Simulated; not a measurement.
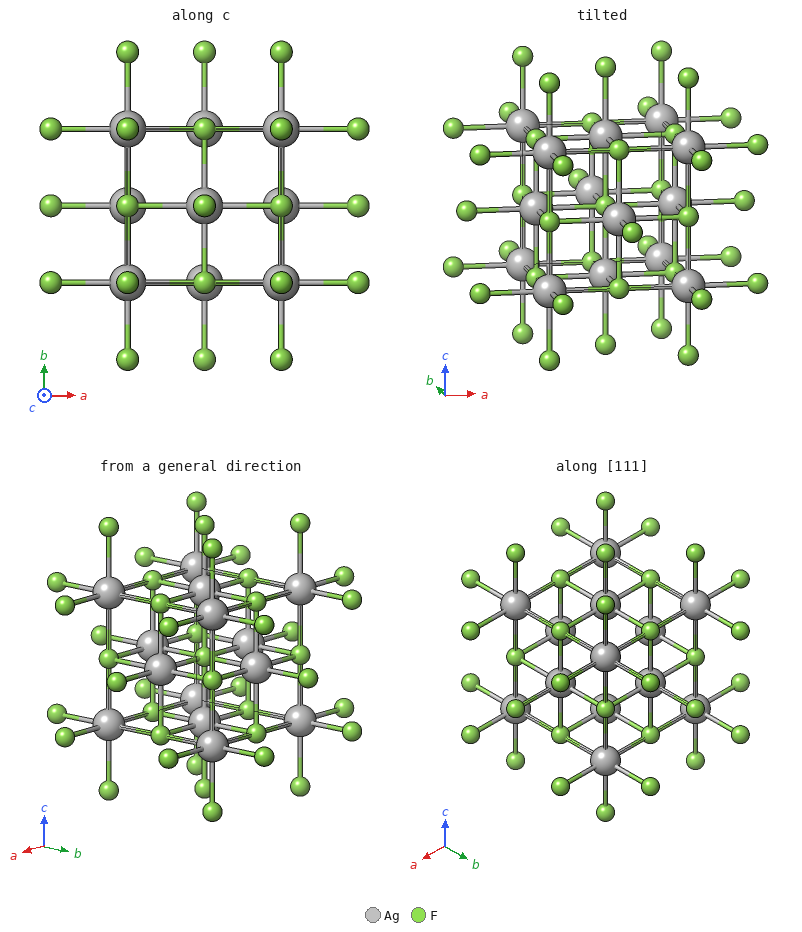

Ball-and-stick representation of a periodic structure, projected along the c axis, slightly off an axis, from a general direction and along [111]. The conventional unit cell is drawn as a box. Some atoms of the next cells are drawn as well.

The composition is AgF.

**What is the name of this structure type?**

Rock salt (NaCl type).

**What lies around Ag?**

Each Ag has six F in an octahedral arrangement.

**What lies around F?**

Six Ag in an octahedral arrangement.

**What is the topology of the bonding, in broad terms?**

The bonds build a three-dimensional framework.

The structure comes from a structure as deposited in the Crystallography Open Database. Earlier steps of the study may have refined or changed the cell and positions. The program was used for an electronic-structure calculation on it.

Timing: the PBE single point behind this (2 atoms in its input) took 2.8 s of wall time on one thread (processor not recorded). The program was a development build.
